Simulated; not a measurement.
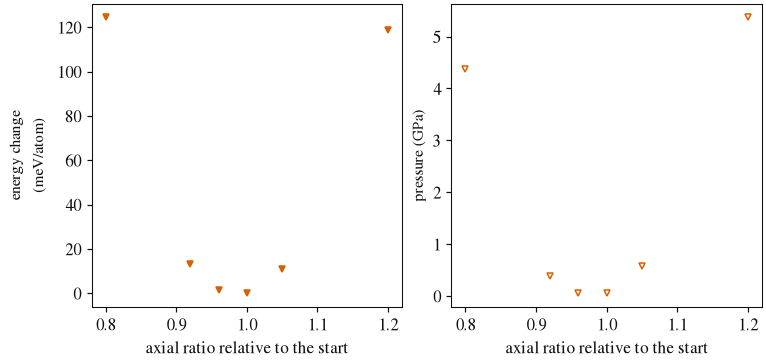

The plot gives the computed energy change and pressure against relative axial ratio for Al, space group P6_3/mmc (No. 194).

Structure:
```yaml
crystal:
  lattice:
    - [2.80809, 0.00000, 0.00000]
    - [-1.40404, 2.43187, 0.00000]
    - [0.00000, 0.00000, 4.68908]
  atoms:
    - { symbol: Al, position: [0.66667, 0.33333, 0.75000] }
    - { symbol: Al, position: [0.33333, 0.66667, 0.25000] }
```

Computed with an electronic-structure code: deformation of a crystal at fixed volume, lengths along the axis scaled against those across it, fractional coordinates fixed, by plane-wave density functional theory with PAW datasets, free energies less that of the undisturbed cell, pressure positive in compression; scalar-relativistic. Level: r2SCAN, no spin polarisation.

| setting | value |
| --- | --- |
| wave cutoff | 500 eV |
| k mesh | 30×30×14 |
| occupations | Gaussian |
| smearing width | 0.15 eV |
| k shift | (0, 0, 0) (mesh steps) |
| start | relaxed |
| path | axial |
| axis direction | (0, 0, 1) (Cartesian unit vector) |

The points at relative axial ratio 0.85 and 1.10 are left out of the plot. What values does the calculation give there?

| axial ratio relative to the start | energy change (meV/atom) | pressure (GPa) |
| --- | --- | --- |
| 0.85 | 62 | 2.189 |
| 1.10 | 34 | 1.690 |

Limits of the calculation: the atomic fractions, and in a volume scan the shape, are frozen while scaling, which makes layered, chain and framework solids too stiff.

Time and hardware: 8 of the runs behind this (r2SCAN single point; inputs of 2 atoms) needed 13 to 27 s of wall time each (median 18 s), on one thread of Intel Xeon at 2.7 GHz. Launch command: `dft run input.yaml --threads 1 --pin off --max-ram 2560MiB --backend cpu --events-out ev --progress --plain --runs-dir out`. The hosts were shared with other jobs. The program was a development build.
